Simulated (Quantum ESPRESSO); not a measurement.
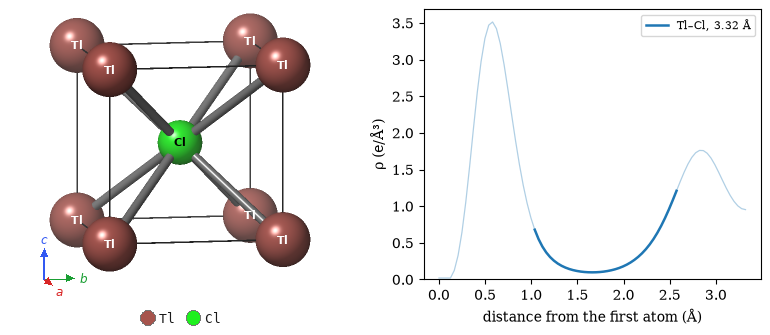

*TlCl. Valence electron density along straight lines between neighbouring atoms. Thin, pale parts lie inside the atomic spheres. The structure is drawn too.*

Space group Pm-3m.

The calculation used Kohn-Sham DFT of a periodic cell, HSE06, SG15 PBE 1.2 (Quantum ESPRESSO).

The density is the valence pseudo-density of a pseudopotential calculation; it isn't the true density close to the nuclei.

Q: What can be read from the curves?

A: Tl–Cl (3.32 Å): ρ is about 0.1 e/Å³ halfway.

The HSE06 single point behind this (2 atoms in its input) needed 1.9 min (wall time) on 2 MPI ranks of Arm Neoverse V2. The host was shared, so the time is rough. The version of Quantum ESPRESSO was 7.5.
